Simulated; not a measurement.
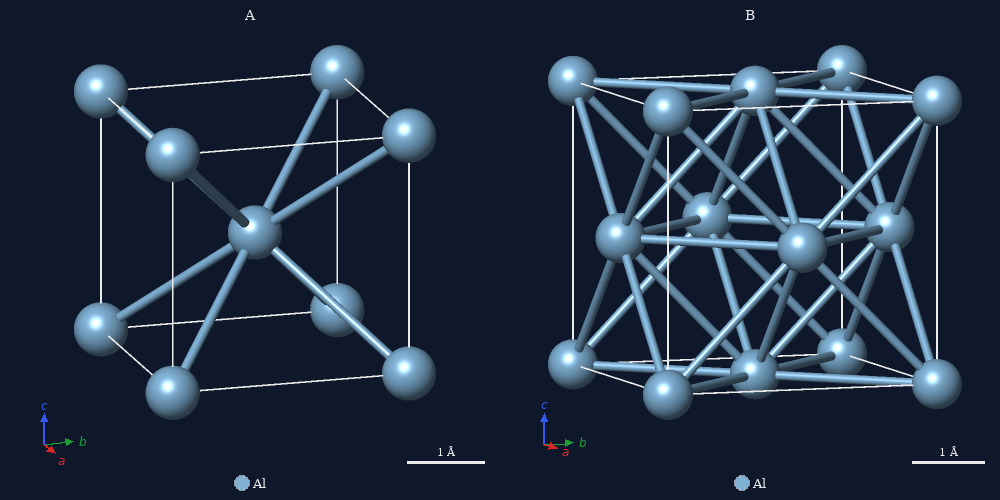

Two structures of Al, each relaxed (cell and atoms) at zero pressure; conventional cells in solid outline, small ones repeated, each panel with its own scale. Alike in all runs: unnamed code; functional PBEsol; potentials all-electron LAPW, scalar-relativistic; basis error allowed 0.001 eV/atom; occupations fermi-dirac, width 0.05 eV; no spin polarisation; no spin-orbit coupling.

**Name the structure in each panel.**

A: body-centred cubic (W type), Im-3m; B: face-centred cubic (Cu type), Fm-3m.

**Which of these is lowest in energy, and how far above it do the others lie?**

B, then A (+111 meV/atom), static energies at zero smearing.

**Collect the results in a table.**

| panel | space group | E − E(lowest) (meV/atom) | volume (Å³/atom) |
| --- | --- | --- | --- |
| B | Fm-3m | 0 | 16.2 |
| A | Im-3m | 111 | 16.6 |

The starts are database entries or structure types tried for this composition, and the most stable form need not be among them.

Of two timed runs behind this (PBEsol cell relaxation), the shorter needed 3.3 s of wall time and the longer 3.4 s, on one thread of Arm Neoverse V2 or Intel Xeon Platinum 8488C (Sapphire Rapids). The hosts were shared with other jobs. The program was a development build.
